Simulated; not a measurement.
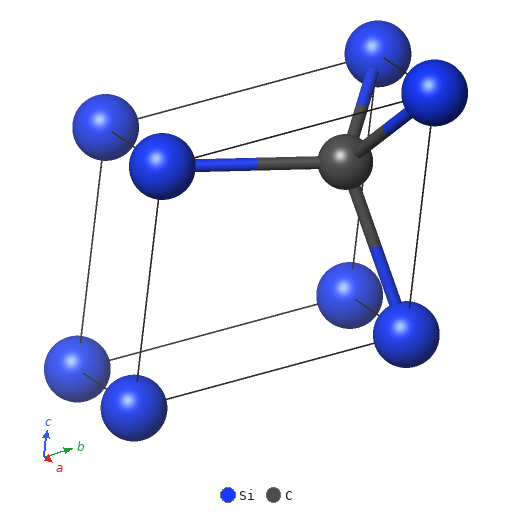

System: SiC, space group F-43m (No. 216). The picture shows the cell.

Starting cell:
```yaml
crystal:
  lattice:
    - [0.00000, 2.17400, 2.17400]
    - [2.17400, 0.00000, 2.17400]
    - [2.17400, 2.17400, 0.00000]
  atoms:
    - { symbol: Si, position: [0.00000, 0.00000, 0.00000] }
    - { symbol: C, position: [0.75000, 0.75000, 0.75000] }
```

Computed with an electronic-structure code: biaxial strain in the xy plane and strain along z of a crystal, fractional coordinates fixed, by plane-wave density functional theory with PAW datasets, free energies less that of the undisturbed cell. Level: PBE, no spin polarisation.

```tsv
setting	value
wave cutoff	420 eV
k mesh	12×12×12
occupations	Gaussian
smearing width	0.05 eV
k shift	(0, 0, 0) (mesh steps)
start	as given
```

Describe the result: the map of the energy change over strain zz and strain xx = yy. The grid: strain zz −0.03, −0.015, 0, 0.015, 0.03 ; strain xx = yy −0.03, −0.015, 0, 0.015, 0.03.

At the origin a neighbouring grid point lies 1.77 meV/atom lower, so the given structure isn't at the minimum of this landscape. The energy change is least, −1.77 meV/atom, at strain zz of 0.015 and strain xx = yy of 0, and largest, 92.58 meV/atom, at strain zz of −0.03 and strain xx = yy of −0.03. Near the origin the softest direction lies along strain zz, turned by about 20° so that strain xx = yy takes the opposite sign; the curvature across the valley is 3.9 times that along it.

Energy change (meV/atom); rows strain xx = yy, columns strain zz:
|  | −0.03 | −0.015 | 0 | 0.015 | 0.03 |
| --- | --- | --- | --- | --- | --- |
| −0.03 | 92.58 | 68.87 | 51.95 | 41.71 | 38.00 |
| −0.015 | 47.83 | 29.45 | 17.40 | 11.57 | 11.87 |
| 0 | 21.06 | 7.58 | 0.00 | −1.77 | 2.15 |
| 0.015 | 10.78 | 1.78 | −1.70 | 0.21 | 7.47 |
| 0.03 | 15.60 | 10.71 | 10.93 | 16.21 | 26.47 |

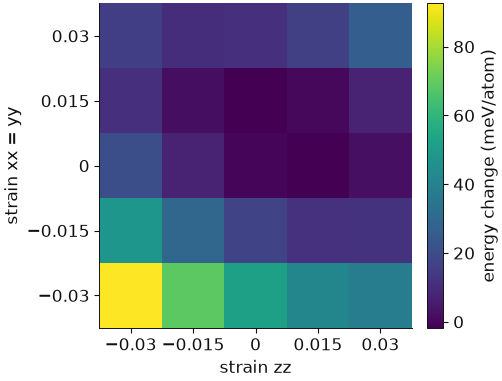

Limits of the calculation: reference crystal is not relaxed.

Time and hardware: 25 of the runs behind this (PBE single point; inputs of 2 atoms) took 1.5 to 4.5 s of wall time each (median 3.1 s), on one thread of Arm Neoverse V1. Launch command: `dft run input.yaml --threads 1 --pin off --max-ram 2560MiB --backend cpu --events-out ev --progress --plain --runs-dir out`. The hosts were shared with other jobs. The program was a development build.
